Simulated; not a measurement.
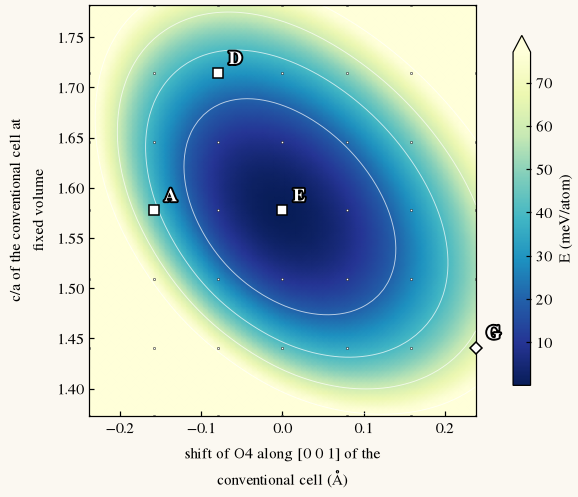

MgZnO2 (P3m1, No. 156; 4 atoms in the cell). The energy is mapped over a free internal coordinate and the cell. First axis: shift of O4 along [0 0 1] of the conventional cell, Cartesian (0 0 1), its symmetry partners moved as symmetry demands (measured in the relaxed cell). Second axis: c/a of the conventional cell at fixed volume. Nothing is relaxed (all other coordinates fixed). The grid has 7 × 7 points. Points are written as (first, second). Energies: meV/atom, counted from the lowest grid point. These are results of DFT PBE, scalar-relativistic, plane waves, PAW, not measurements. Settings: cutoff 520 eV, k-mesh 9×9×6 in the order of the run's cell vectors, gaussian smearing 0.05 eV, no spin polarisation.

In the figure: a smooth colour map with a few white contour lines, dots at the grid points, one colour for all values above the top of the scale, lettered points. Between grid points the surface is interpolated.

**Is G the lowest point of the computed grid?**

No. G lies 65 meV/atom above the lowest grid point, which is at (0.000 Å, 1.577).

**What kind of point is each of A, D, E: minimum, saddle, maximum or slope?**

A: on a slope; D: on a slope; E: minimum. (In these two coordinates alone; a stationary point may lie a little off the grid point.)

**Rank the lettered points by energy, lowest first.**

E (0 meV/atom), D (31 meV/atom), A (43 meV/atom), G (65 meV/atom).

The run behind this (4 atoms in its input) took 11 min on one thread of AMD EPYC 7R43 (Zen 3). Launch command: `dft run input.yaml --threads 1 --pin off --max-ram 2048MiB --backend cpu --events-out ev --progress --plain --runs-dir out`. The host was shared with other jobs. The program was a development build.
